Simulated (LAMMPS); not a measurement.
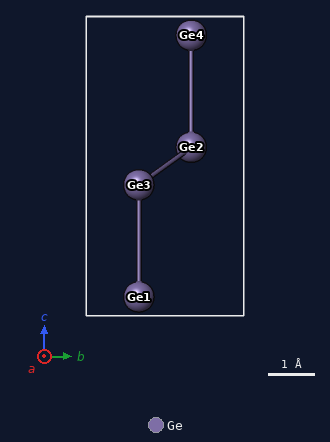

Figure 1. The structure as given in the input (ball-and-stick view of the cell of the calculation, along the a axis; atoms are numbered from 1 in the order of the input).

## Geometry relaxation of Ge

The run: geometry relaxation of Ge (4 atoms in the cell). Method and program: classical potential SiCGe.tersoff (style tersoff) (LAMMPS 22 Jul 2025 update 4).

The structure derives from a Materials Project entry. The geometry comes from this level: r2SCAN.

**The input**
```
units metal
boundary p p p
atom_style atomic
read_data data.lmp
pair_style tersoff
pair_coeff * * SiCGe.tersoff Ge
thermo_style custom step pe press pxx pyy pzz pyz pxz pxy vol fmax
thermo_modify format float %.8f
dump 1 all custom 10 dump.lmp id type x y z fx fy fz
dump_modify 1 sort id format float %.8f
thermo 10
fix 1 all box/relax tri 0.0 vmax 0.001
min_style cg
minimize 0.0 1.0e-6 400 4000
minimize 0.0 1.0e-6 400 4000
unfix 1
undump 1
write_dump all custom end.lmp id type x y z modify sort id format float %.8f
run 0
```

**File data.lmp**
```
crystal

4 atoms
1 atom types

0.0 3.99799940 xlo xhi
0.0 3.46236905 ylo yhi
0.0 6.59185804 zlo zhi
-1.99899970 0.00000000 0.00000000 xy xz yz

Masses

1 72.6300

Atoms

1 1 1.99899970 1.15412302 0.41417964
2 1 -0.00000000 2.30824603 3.71010866
3 1 1.99899970 1.15412302 2.88174938
4 1 -0.00000000 2.30824603 6.17767840
```

Hardware: 1 thread of Arm Neoverse V1, 24 GiB of memory available, shared host.

Launch command:
```bash
lmp -in in.lmp -log none -nocite
```

**Output**
```
using 1 OpenMP thread(s) per MPI task
Reading data file ...
  triclinic box = (0 0 0) to (3.9979994 3.462369 6.591858) with tilt (-1.9989997 0 0)
WARNING: Triclinic box skew is large. LAMMPS will run inefficiently. (src/src/domain.cpp:221)
  1 by 1 by 1 MPI processor grid
  reading atoms ...
  4 atoms
  read_data CPU = 0.000 seconds
Neighbor list info ...
  max neighbors/atom: 2000, page size: 100000
  master list distance cutoff = 5.1
  ghost atom cutoff = 5.1
  binsize = 2.55, bins = 3 2 3
  1 neighbor lists, perpetual/occasional/extra = 1 0 0
  (1) pair tersoff, perpetual
      attributes: full, newton on
      pair build: full/bin/atomonly
      stencil: full/bin/3d
      bin: standard
Setting up cg style minimization ...
  Unit style    : metal
  Current step  : 0
WARNING: Energy due to 6 extra global DOFs will be included in minimizer energies
 (src/src/min.cpp:222)
Per MPI rank memory allocation (min/avg/max) = 4.2 | 4.2 | 4.2 Mbytes
   Step         PotEng         Press           Pxx            Pyy            Pzz            Pyz            Pxz            Pxy           Volume          Fmax
         0  -15.39849021 -6039.16657121 -1139.67687992 -1139.68301658 -15838.13981712 -0.00000000 0.00000000 -0.00000000 91.24812045 0.04720361
        10  -15.40239513 43.89105150 96.85259354 96.88064737 -62.06008642 -0.00000000 0.00000000 -5.38092971 90.49929281 0.00438352
        20  -15.40239830 0.01134436 0.01602268 0.01578143 0.00222897 0.00000000 0.00000000 0.04302026 90.50453443 0.00000085
        21  -15.40239830 0.00650667 0.00967511 0.01007177 -0.00022685 -0.00000000 -0.00000000 0.00077020 90.50453501 0.00000004
Loop time of 0.000499433 on 1 procs for 21 steps with 4 atoms

100.1% CPU use with 1 MPI tasks x 1 OpenMP threads

Minimization stats:
  Stopping criterion = force tolerance
  Energy initial, next-to-last, final =
     -15.3984902086484  -15.4023982979432  -15.4023982979434
  Force two-norm initial, final = 0.91158364 7.964222e-07
  Force max component initial, final = 0.90202327 5.6866504e-07
  Final line search alpha, max atom move = 1 5.6866504e-07
  Iterations, force evaluations = 21 33

MPI task timing breakdown:
Section |  min time  |  avg time  |  max time  |%varavg| %total
---------------------------------------------------------------
Pair    | 0.00023027 | 0.00023027 | 0.00023027 |   0.0 | 46.11
Neigh   | 0          | 0          | 0          |   0.0 |  0.00
Comm    | 2.3617e-05 | 2.3617e-05 | 2.3617e-05 |   0.0 |  4.73
Output  | 5.2302e-05 | 5.2302e-05 | 5.2302e-05 |   0.0 | 10.47
Modify  | 0          | 0          | 0          |   0.0 |  0.00
Other   |            | 0.0001932  |            |       | 38.69

Nlocal:              4 ave           4 max           4 min
Histogram: 1 0 0 0 0 0 0 0 0 0
Nghost:            156 ave         156 max         156 min
Histogram: 1 0 0 0 0 0 0 0 0 0
Neighs:              0 ave           0 max           0 min
Histogram: 1 0 0 0 0 0 0 0 0 0
FullNghs:          104 ave         104 max         104 min
Histogram: 1 0 0 0 0 0 0 0 0 0

Total # of neighbors = 104
Ave neighs/atom = 26
Neighbor list builds = 0
Dangerous builds = 0
Setting up cg style minimization ...
  Unit style    : metal
  Current step  : 21
WARNING: Energy due to 6 extra global DOFs will be included in minimizer energies
 (src/src/min.cpp:222)
Per MPI rank memory allocation (min/avg/max) = 5.451 | 5.451 | 5.451 Mbytes
   Step         PotEng         Press           Pxx            Pyy            Pzz            Pyz            Pxz            Pxy           Volume          Fmax
        21  -15.40239830 0.00650667 0.00967511 0.01007177 -0.00022685 -0.00000000 -0.00000000 0.00077020 90.50453501 0.00000004
        22  -15.40239830 -0.00070272 -0.00028504 -0.00021498 -0.00160813 -0.00000000 -0.00000000 -0.00156928 90.50453587 0.00000009
Loop time of 5.744e-05 on 1 procs for 1 steps with 4 atoms

101.0% CPU use with 1 MPI tasks x 1 OpenMP threads

Minimization stats:
  Stopping criterion = force tolerance
  Energy initial, next-to-last, final =
     -15.4023982979434  -15.4023982979434  -15.4023982979437
  Force two-norm initial, final = 7.9679776e-07 2.4499508e-07
  Force max component initial, final = 5.6893889e-07 1.0236006e-07
  Final line search alpha, max atom move = 1 1.0236006e-07
  Iterations, force evaluations = 1 2

MPI task timing breakdown:
Section |  min time  |  avg time  |  max time  |%varavg| %total
---------------------------------------------------------------
Pair    | 2.1544e-05 | 2.1544e-05 | 2.1544e-05 |   0.0 | 37.51
Neigh   | 0          | 0          | 0          |   0.0 |  0.00
Comm    | 2.409e-06  | 2.409e-06  | 2.409e-06  |   0.0 |  4.19
Output  | 0          | 0          | 0          |   0.0 |  0.00
Modify  | 0          | 0          | 0          |   0.0 |  0.00
Other   |            | 3.349e-05  |            |       | 58.30

Nlocal:              4 ave           4 max           4 min
Histogram: 1 0 0 0 0 0 0 0 0 0
Nghost:            156 ave         156 max         156 min
Histogram: 1 0 0 0 0 0 0 0 0 0
Neighs:              0 ave           0 max           0 min
Histogram: 1 0 0 0 0 0 0 0 0 0
FullNghs:          104 ave         104 max         104 min
Histogram: 1 0 0 0 0 0 0 0 0 0

Total # of neighbors = 104
Ave neighs/atom = 26
Neighbor list builds = 0
Dangerous builds = 0
WARNING: No fixes with time integration, atoms won't move
Setting up Verlet run ...
  Unit style    : metal
  Current step  : 22
  Time step     : 0.001
Per MPI rank memory allocation (min/avg/max) = 3.075 | 3.075 | 3.075 Mbytes
   Step         PotEng         Press           Pxx            Pyy            Pzz            Pyz            Pxz            Pxy           Volume          Fmax
        22  -15.40239830 -0.00070272 -0.00028504 -0.00021498 -0.00160814 -0.00000000 -0.00000000 -0.00156928 90.50453587 0.00000009
Loop time of 1.33e-06 on 1 procs for 0 steps with 4 atoms

0.0% CPU use with 1 MPI tasks x 1 OpenMP threads

MPI task timing breakdown:
Section |  min time  |  avg time  |  max time  |%varavg| %total
---------------------------------------------------------------
Pair    | 0          | 0          | 0          |   0.0 |  0.00
Neigh   | 0          | 0          | 0          |   0.0 |  0.00
Comm    | 0          | 0          | 0          |   0.0 |  0.00
Output  | 0          | 0          | 0          |   0.0 |  0.00
Modify  | 0          | 0          | 0          |   0.0 |  0.00
Other   |            | 1.33e-06   |            |       |100.00

Nlocal:              4 ave           4 max           4 min
Histogram: 1 0 0 0 0 0 0 0 0 0
Nghost:            156 ave         156 max         156 min
Histogram: 1 0 0 0 0 0 0 0 0 0
Neighs:              0 ave           0 max           0 min
Histogram: 1 0 0 0 0 0 0 0 0 0
FullNghs:          104 ave         104 max         104 min
Histogram: 1 0 0 0 0 0 0 0 0 0

Total # of neighbors = 104
Ave neighs/atom = 26
Neighbor list builds = 0
Dangerous builds = 0
```

**Trajectory as extended XYZ (Å, eV, eV/Å), 5 frames, from step=0 to step=22**
```
4
Lattice="3.9980 0.0000 0.0000 -1.9990 3.4624 0.0000 0.0000 0.0000 6.5919" Properties=species:S:1:pos:R:3:forces:R:3 step=0 energy=-15.39849 pressure_GPa=-0.60
Ge    1.9990    1.1541    0.4142    0.0000   0.0000   0.0472
Ge    0.0000    2.3082    3.7101    0.0000   0.0000   0.0472
Ge    1.9990    1.1541    2.8817    0.0000   0.0000  -0.0472
Ge    0.0000    2.3082    6.1777    0.0000   0.0000  -0.0472
4
Lattice="3.9995 0.0000 0.0000 -1.9996 3.4637 0.0000 0.0000 0.0000 6.5329" Properties=species:S:1:pos:R:3:forces:R:3 step=10 energy=-15.40240 pressure_GPa=0.00
Ge    1.9991    1.1539    0.4381   -0.0006   0.0000  -0.0044
Ge   -0.0007    2.3085    3.7045    0.0006   0.0000  -0.0044
Ge    1.9991    1.1539    2.8874   -0.0006   0.0000   0.0044
Ge   -0.0007    2.3085    6.1538    0.0006   0.0000   0.0044
4
Lattice="3.9999 0.0000 0.0000 -2.0000 3.4640 0.0000 0.0000 0.0000 6.5318" Properties=species:S:1:pos:R:3:forces:R:3 step=20 energy=-15.40240 pressure_GPa=0.00
Ge    1.9990    1.1538    0.4382    0.0000   0.0000   0.0000
Ge   -0.0010    2.3085    3.7042    0.0000   0.0000   0.0000
Ge    1.9990    1.1538    2.8877    0.0000   0.0000   0.0000
Ge   -0.0010    2.3085    6.1536    0.0000   0.0000   0.0000
4
Lattice="3.9999 0.0000 0.0000 -2.0000 3.4640 0.0000 0.0000 0.0000 6.5318" Properties=species:S:1:pos:R:3:forces:R:3 step=21 energy=-15.40240 pressure_GPa=0.00
Ge    1.9990    1.1538    0.4382    0.0000   0.0000   0.0000
Ge   -0.0010    2.3085    3.7042    0.0000   0.0000   0.0000
Ge    1.9990    1.1538    2.8877    0.0000   0.0000   0.0000
Ge   -0.0010    2.3085    6.1536    0.0000   0.0000   0.0000
4
Lattice="3.9999 0.0000 0.0000 -2.0000 3.4640 0.0000 0.0000 0.0000 6.5318" Properties=species:S:1:pos:R:3:forces:R:3 step=22 energy=-15.40240 pressure_GPa=-0.00
Ge    1.9990    1.1538    0.4382    0.0000   0.0000   0.0000
Ge   -0.0010    2.3085    3.7042    0.0000   0.0000   0.0000
Ge    1.9990    1.1538    2.8877    0.0000   0.0000   0.0000
Ge   -0.0010    2.3085    6.1536    0.0000   0.0000   0.0000
```

**Summary**

- outcome: converged
- space group (tolerance 0.01 Å): P6₃/mmc (194)
- potential energy: −15.4024 eV
- pressure: 0.00 GPa
- final volume: 90.50 Å³
- final cell: a = 4.000 Å, b = 4.000 Å, c = 6.532 Å, α = 90.00°, β = 90.00°, γ = 120.00°
- peak memory: 0.03 GiB

Cost: the LAMMPS run behind this (4 atoms in its input) needed 0.11 s of wall time on one thread of Arm Neoverse V1. The machine was shared with other jobs.
